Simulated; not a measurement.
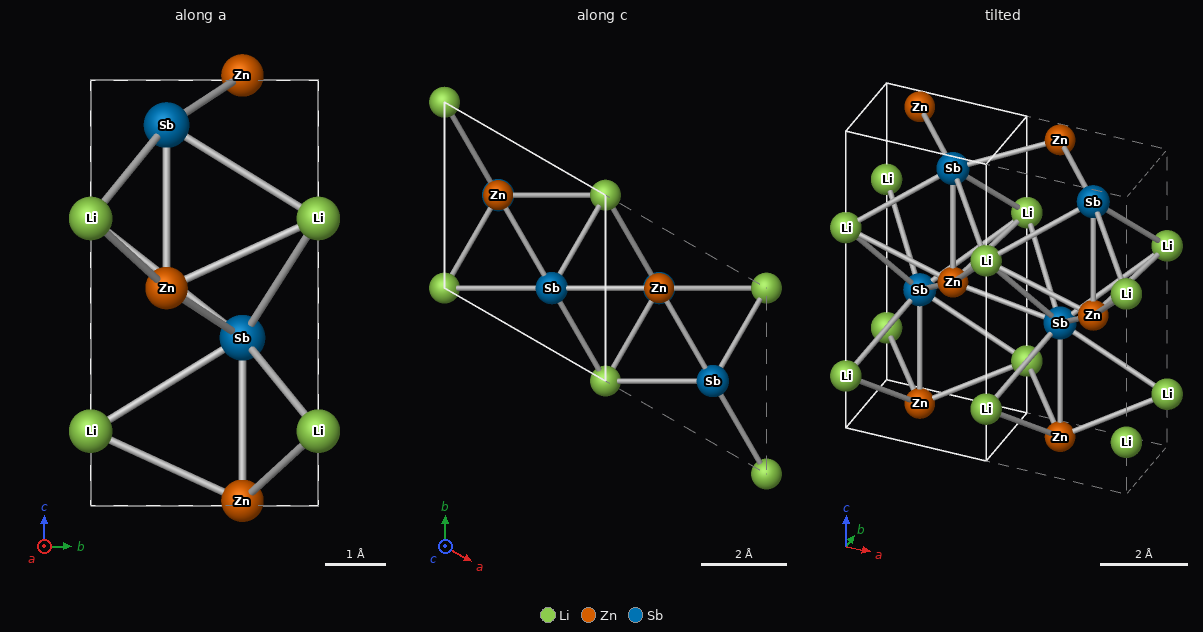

The figure gives a ball-and-stick picture of the atoms, viewed along the a axis, along the c axis and slightly off an axis. A 2×1×1 array of cells is drawn; the conventional unit cell has the solid edges.

- The material is LiZnSb.
- It belongs to space group P6_3mc (No. 186) and has a primitive hexagonal lattice.
- With Z = 2, the cell contains 2 Li, 2 Zn, 2 Sb.
- Li bonds to six Sb and three Zn (about 3.0 to 3.2 Å to Sb, 2.8 Å to Zn). Each Zn has four Sb and three Li (about 2.7 Å to Sb, 2.8 Å to Li). Each Sb atom is coordinated by six Li and four Zn (about 3.0 to 3.2 Å to Li, 2.7 Å to Zn).
- The bonds build a three-dimensional framework.

The structure comes from a structure listed in the Materials Project. The structure drawn was relaxed with the program, DFT PBEsol, scalar-relativistic, plane waves, PAW.

Time and hardware: the PBEsol cell relaxation behind this (6 atoms in its input) took 18 s of wall time on 2 threads (processor not recorded). The program was a development build.
